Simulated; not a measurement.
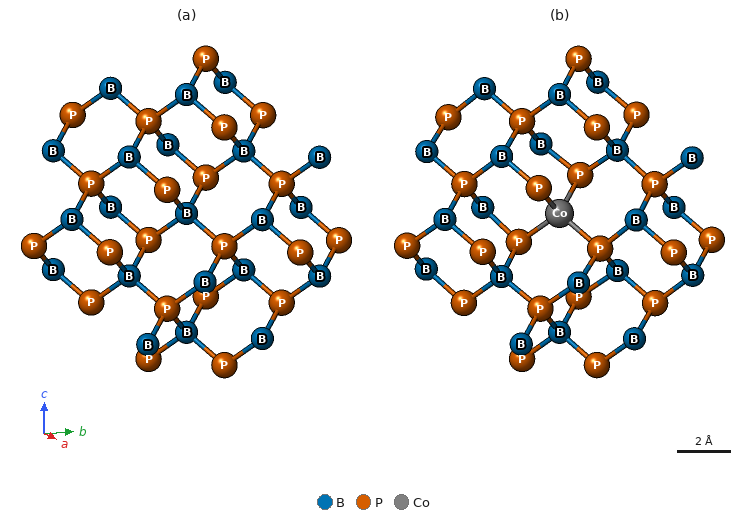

Left: perfect BP. Right: the same region with one point defect, after relaxing the atoms in a supercell of 32 sites. A ball-and-stick model of the atoms within 6.0 Å of one point, in a slice 4.2 Å thick across the line of sight, seen slightly off an axis.

Theory: DFT PBE, scalar-relativistic, plane waves, PAW. (plane-wave cutoff 420 eV; k-point mesh 2 × 2 × 2; occupations gaussian; smearing width 0.01 eV; mesh shifted by (0.5, 0.5, 0.5); collinear spin) The cell is small and the k-mesh coarse, so the numbers are rough. A uniform background neutralises the charged cell. The axes drawn are those of the host's conventional cell.

> What kind of defect was made?

A boron atom is replaced by cobalt.

The charge state of the cell is −1.

> What does the relaxation do around it?

In the host the B atom has 4 P at 1.97 Å; the Co atom ends with 4 P at 2.11 Å. Of the host's atoms, a phosphorus atom moves furthest from its site, by 0.14 Å. The cell's net moment is 3.00 μB.

Wall times with 32 atoms in the input, where recorded: PBE single point, 1.7 s on 4 threads of Arm Neoverse V2; PBE relaxation, 36 s on 4 threads of Arm Neoverse V1. This isn't a like-for-like benchmark. The machines were shared, so the times are rough. The program was a development build.
